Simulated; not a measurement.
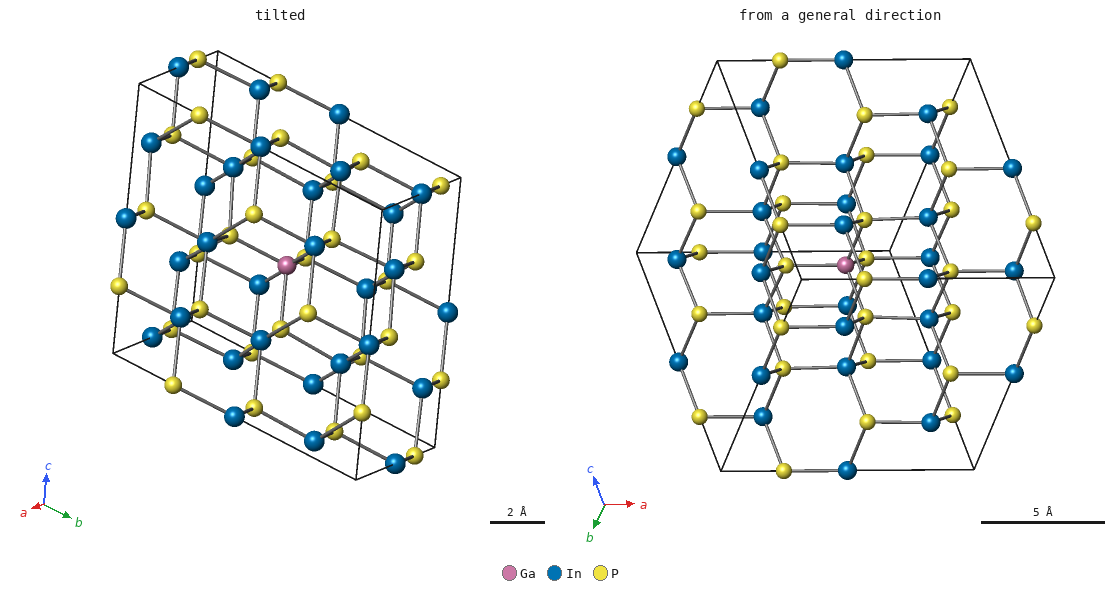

The image is a ball-and-stick drawing of a crystal, viewed slightly off an axis and from a general direction. The lines enclose the supercell; boundary atoms appear with their images. The host is InP, in a cell of 32 sites, and the cell carries a charge of +1.

**Identify the point defect.**

Gallium on an indium site (a substitutional impurity). It is bonded to four P in a tetrahedral arrangement at about 2.4 Å.

Level of theory and settings: unnamed code, DFT PBE, scalar-relativistic, plane waves, PAW, a basis cut at 420 eV, a 2×2×2 k-point grid, Gaussian smearing of 0.02 eV, collinear spins.

**Is there a net moment in the defective cell?**

No net moment in this solution; with an odd number of electrons that comes from partly filled bands.

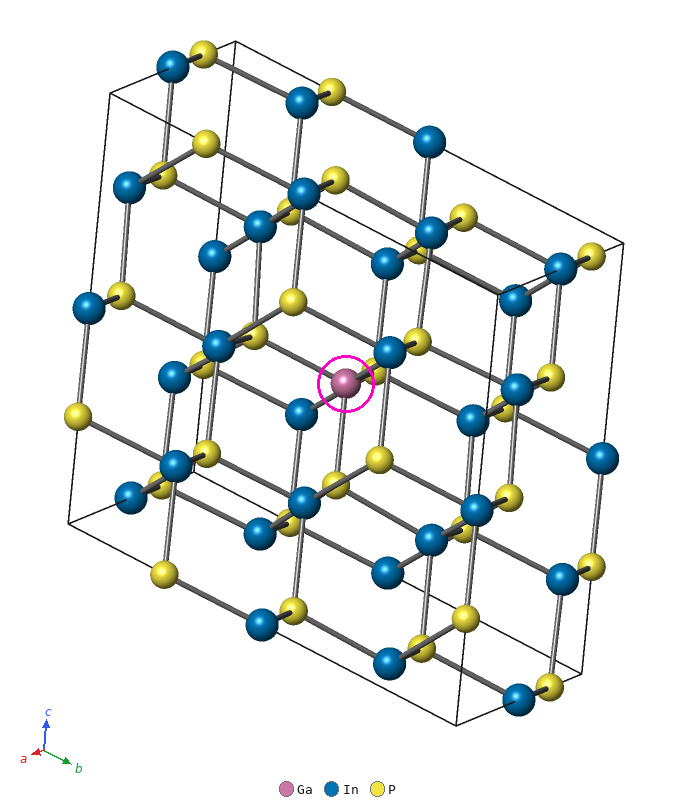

The same cell with a ring at the defect's site.

The atoms were relaxed in the host's cell with DFT PBE, scalar-relativistic, plane waves, PAW.

Cost: the PBE relaxation behind this (32 atoms in its input) took 79 s of wall time on 4 threads of Arm Neoverse V1, with a peak memory of 3.1 GiB. The machine was shared, so the time is rough. The program was a development build.
